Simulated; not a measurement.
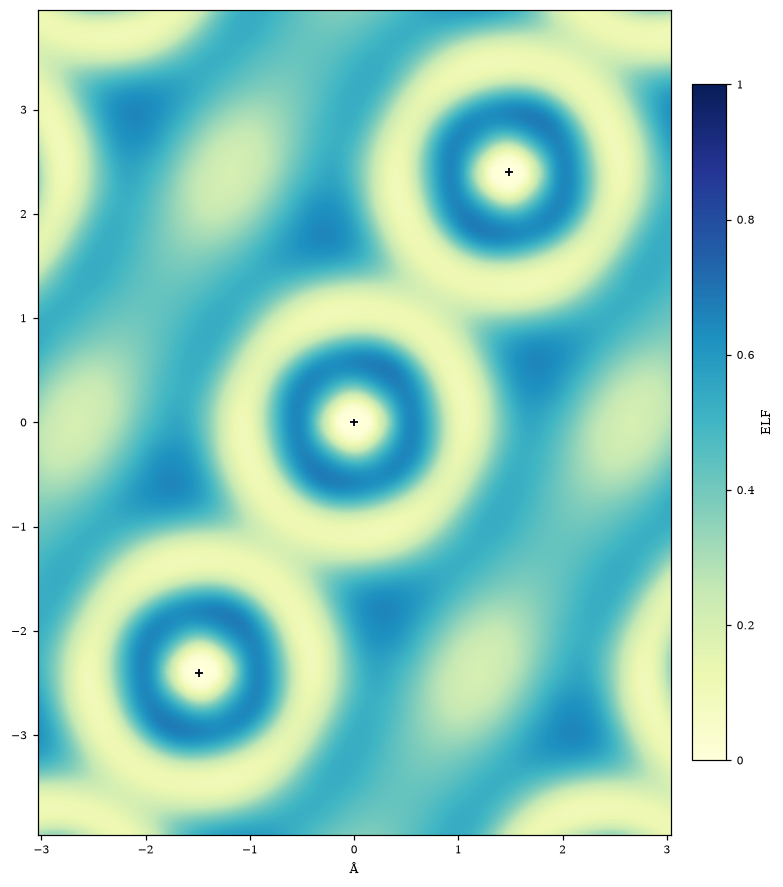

The ELF on a plane through atoms (crosses mark nuclei in the plane).

All numbers below come from an electronic-structure code, DFT r2SCAN, scalar-relativistic, plane waves, PAW.

Candidates:
A. P, a = 5.93 Å, b = 20.62 Å, c = 6.65 Å, α = 90.00°, β = 104.68°, γ = 90.00°. Space group Pm; a structure from a database of computed crystals, not necessarily the ambient phase; changed on purpose from its base cell (strain +0.050 along x and y, +0.050 along z, atoms carried along); not relaxed (largest force 1.3 eV/Å); computed pressure about −2 GPa in this cell.
B. Ti, a = 5.37 Å, b = 5.37 Å, c = 5.37 Å, α = 94.88°, β = 94.88°, γ = 94.88°. Space group P6/mmm; a cell that goes back to a database of computed crystals (as listed there, or changed since), not necessarily the ambient phase; computed without spin polarisation.
C. CaF$_{2}$, a = 3.86 Å, b = 3.86 Å, c = 9.46 Å, α = 90.00°, β = 90.00°, γ = 60.00°. Space group Fm-3m.

Which system is this?

Answer. Candidate B: Ti on the (11̄0) plane of the calculation cell, which holds Ti. Ti–Ti (2.82 Å): the ELF is about 0.20 at the midpoint; no shared electron pair shows on this line.

Of two of the runs behind this (r2SCAN single point; inputs of 9 to 10 atoms), the shorter took 7.7 s of wall time and the longer 66 s, on 2 threads of virtual AMD Turin (Zen 5). The hosts were shared, so the times are rough. The program was a development build.
